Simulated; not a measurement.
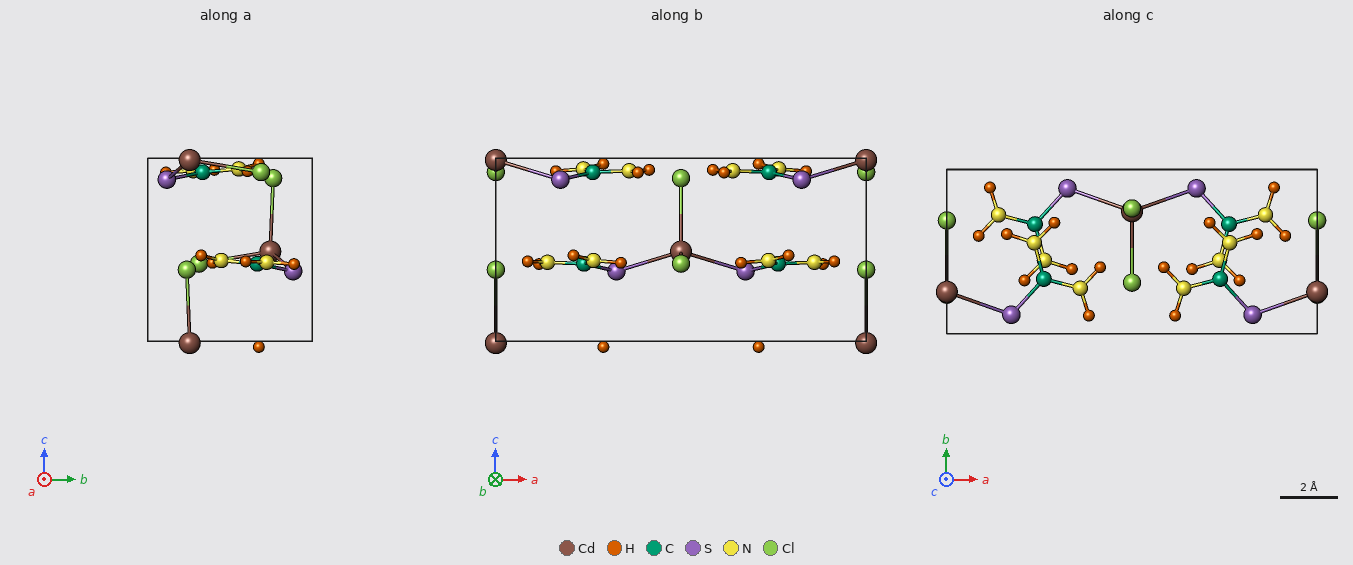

This ball-and-stick model is shown along the a axis, along the b axis and along the c axis. The wireframe shows the conventional unit cell.

The lattice constants are a = 13.11 Å, b = 5.81 Å, c = 6.48 Å, α = 90.00°, β = 90.00°, γ = 90.00°.

The composition is CdH8C2S2N4Cl2.

**How many neighbours does C have, and of what kind?**

Each C has two N and one S in a distorted trigonal planar arrangement (about 1.3 Å to N, 1.7 Å to S).

**What is the coordination of N?**

Two H and one C in a distorted trigonal planar arrangement (about 1.0 Å to H, 1.3 Å to C).

**What is the topology of the bonding, in broad terms?**

The bonds build separate CdH8C2S2N4Cl2 groups.

Provenance: a structure as deposited in the Crystallography Open Database. The atoms were relaxed in a fixed cell with DFT, PBE, plane-wave PAW, scalar-relativistic.

The run behind this (38 atoms in its input) needed 5.7 min of wall time on 4 threads of Arm Neoverse V1, with a peak memory of 2.2 GiB. The host was shared, and the program was a development build.
